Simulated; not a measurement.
K₂MgH₄

Space group I4/mmm.

Input

```
crystal:
  lattice:
    - [0.0, -4.0361, 0.0]
    - [4.0361, 0.0, 0.0]
    - [-2.01805, 2.01805, 6.79605]
  atoms:
    - { symbol: K, position: [0.3513, 0.3513, 0.7026] }
    - { symbol: K, position: [0.6487, 0.6487, 0.2974] }
    - { symbol: Mg, position: [0.0, 0.0, 0.0] }
    - { symbol: H, position: [0.1472, 0.1472, 0.2944] }
    - { symbol: H, position: [0.8528, 0.8528, 0.7056] }
    - { symbol: H, position: [0.5, 0.0, 0.0] }
    - { symbol: H, position: [0.0, 0.5, 0.0] }
basis:
  ecutwfc: 500
  fft_grid_basis: typed
kpoints:
  mp_grid: { grid: [10, 10, 10] }
hamiltonian:
  xc: r2scan
  pseudopotentials: { kind: paw }
scf:
  occupations: { method: gaussian, width: 0.05 }
output:
  forces: true
  stress: true
  eigenvalues: true
  bader: true
  write_density: true
  volumetric_format: npy
  elf: true
```

Command:

```sh
dft run input.yaml --threads 2 --pin off --max-ram 4096MiB --backend cpu --events-out ev --progress --plain --runs-dir out
```

The picture shows the conventional cell (a = 4.04 Å, b = 4.04 Å, c = 13.59 Å, α = 90.00°, β = 90.00°, γ = 90.00°).

Computed with DFT r2SCAN, scalar-relativistic, plane waves, PAW.

> How does the converged density differ from a superposition of free atoms?

H–Mg (2.00 Å): Δρ is +0.010 e/Å³ at the midpoint (close to a masked core, so read it with care).
H–K (2.77 Å): Δρ is about zero at the midpoint, so little or no bond charge builds up halfway.
K–Mg (3.50 Å): Δρ is −0.02 e/Å³ at the midpoint.
Over the whole cell, outside the masked cores, the largest gain lies at the edge of the masked core of H, and the largest loss lies at the edge of the masked core of Mg.
In all about 0.19 e an atom is rearranged against the free atoms.
Bader charges: K +0.79, Mg +1.65 and H −0.81 e.

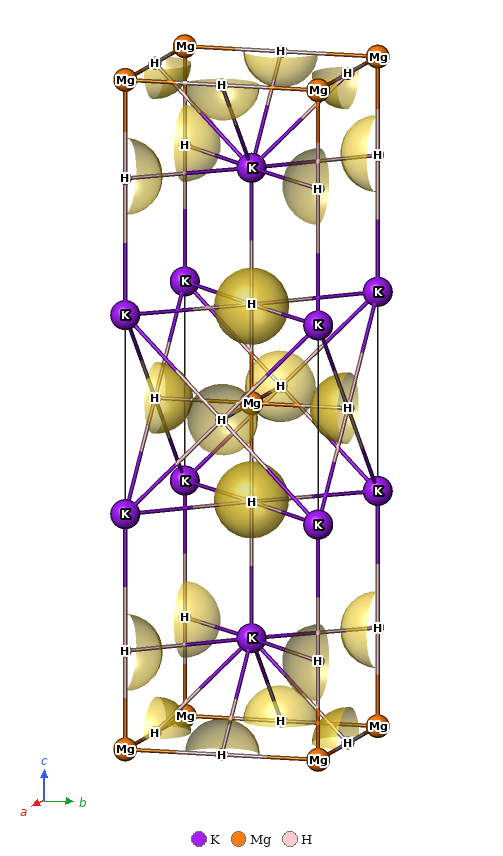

Computed deformation density: yellow surfaces at +0.06, none at −0.06 e/Å³, in the conventional cell seen slightly off an axis (the regions close to the nuclei are left out).

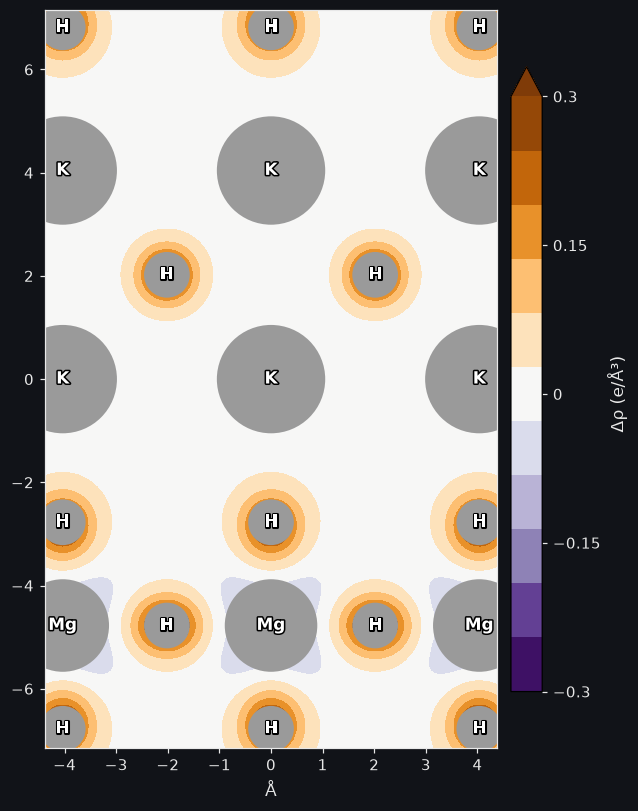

Computed deformation density: a map on the (100) plane of the conventional cell, with grey discs over the atomic cores.

Cores are masked to 1.0 Å (K), 0.9 Å (Mg) and 0.4 Å (H).

The plotted fields are those of the smooth pseudo-waves, so they aren't physical inside the PAW spheres.

The run took 37 s on 2 threads of Intel(R) Xeon(R) Processor @ 2.70GHz, with other jobs on the host, peak memory 0.72 GiB.
